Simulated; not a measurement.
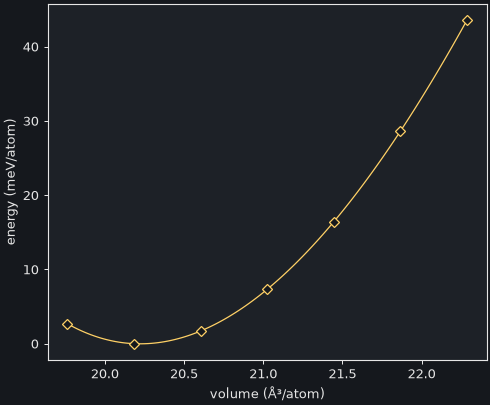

The picture above shows the energy against volume.

Method: all-electron LAPW DFT, no spin polarisation; energies at scaled volumes of the given cell, shape and fractions fixed, counted from the fit's minimum, third-order Birch-Murnaghan fit. Level: PBEsol.

For which of these solids was it computed?
A. GaP, R-3m (No. 166)
B. Sb, I4/mcm (No. 140)
C. TiSi₂, Immm (No. 71)

A, GaP: energy from 0.02 meV/atom to 43.59 meV/atom, V0 20.22 Å³/atom, B0 79.5 GPa. The others give: TiSi₂, energy from 0.19 meV/atom to 42.42 meV/atom, V0 13.8 Å³/atom, B0 149 GPa; Sb, energy from 0.18 meV/atom to 26.38 meV/atom, V0 32.43 Å³/atom, B0 52.6 GPa.

For GaP, limits of the calculation: the atomic fractions, and in a volume scan the shape, are frozen while scaling, which makes layered, chain and framework solids too stiff.

For Sb, limits of the calculation: the atomic fractions, and in a volume scan the shape, are frozen while scaling, which makes layered, chain and framework solids too stiff.

For TiSi₂, limits of the calculation: the atomic fractions, and in a volume scan the shape, are frozen while scaling, which makes layered, chain and framework solids too stiff.

Timing: 3 timed runs behind this (PBEsol equation of state; inputs of 3 to 4 atoms) took 2.9 to 4.1 min of wall time each, on 2 threads of AMD EPYC 7R43 (Zen 3) or Arm Neoverse V1. The hosts were shared, and the program was a development build.
